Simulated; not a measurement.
Input file:

```
crystal:
  lattice:
    - [3.2904850351, 0.0, 0.0]
    - [0.0, 34.8586008271, 0.0]
    - [0.0, 0.0, 4.636128024]
  atoms:
    - { symbol: P, position: [0.0, 0.9701265428, 0.5914832082] }
    - { symbol: P, position: [0.0, 0.0298734572, 0.4085167918] }
    - { symbol: P, position: [0.5, 0.0298734572, 0.0914832082] }
    - { symbol: P, position: [0.5, 0.9701265428, 0.9085167918] }
basis:
  ecutwfc: 500
kpoints:
  mp_grid: { grid: [8, 1, 6] }
hamiltonian:
  xc: r2scan
scf:
  occupations: { method: gaussian, width: 0.05 }
output:
  forces: true
  stress: true
  eigenvalues: true
  write_density: true
  write_potential: true
  elf: true
  volumetric_format: npy
```

Launched as:

```sh
dft run input.yaml --threads 2 --pin off --max-ram 5120MiB --backend cpu --events-out ev --progress --plain --runs-dir out
```

Below, planes, directions and counts refer to the conventional cell (a = 3.29 Å, b = 34.86 Å, c = 4.64 Å, α = 90.00°, β = 90.00°, γ = 90.00°).

Space group Pmna; a cell that goes back to a database of computed crystals (as listed there, or changed since), not necessarily the ambient phase.

All numbers below come from DFT r2SCAN, scalar-relativistic, plane waves, PAW.

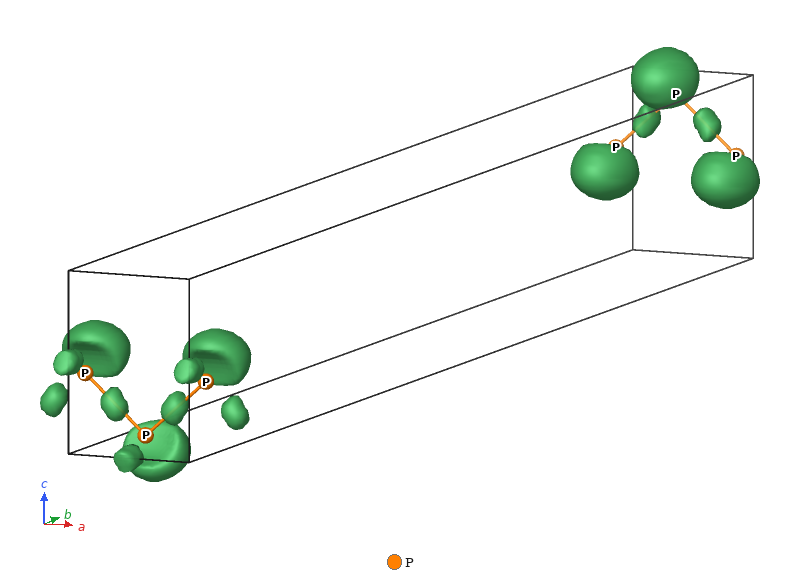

P. Isosurface of the electron localisation function at 0.85 (green), seen slightly off an axis. Core shells and regions of very low density are left out. Sticks mark near contacts.

### Where are the electrons localised?

The ELF exceeds this value in six regions between bonded P–P atoms (shared pairs) and four lobes on P, pointing away from the bonds (lone pairs), counted in one cell of 4 atoms. Regions shared between cells count once. Along the contacts the grid gives the following. P–P (2.21 Å): the ELF peaks at about 0.90 between the atoms; a covalent bond. P–P (2.25 Å): the ELF peaks at about 0.90 between the atoms, as expected for localised, covalent bonding.

Cost: a run of the r2SCAN single point behind this (4 atoms in its input) took 13 s on 2 threads of Arm Neoverse V2, with a peak memory of 1.6 GiB. The host was shared, and the program was a development build.
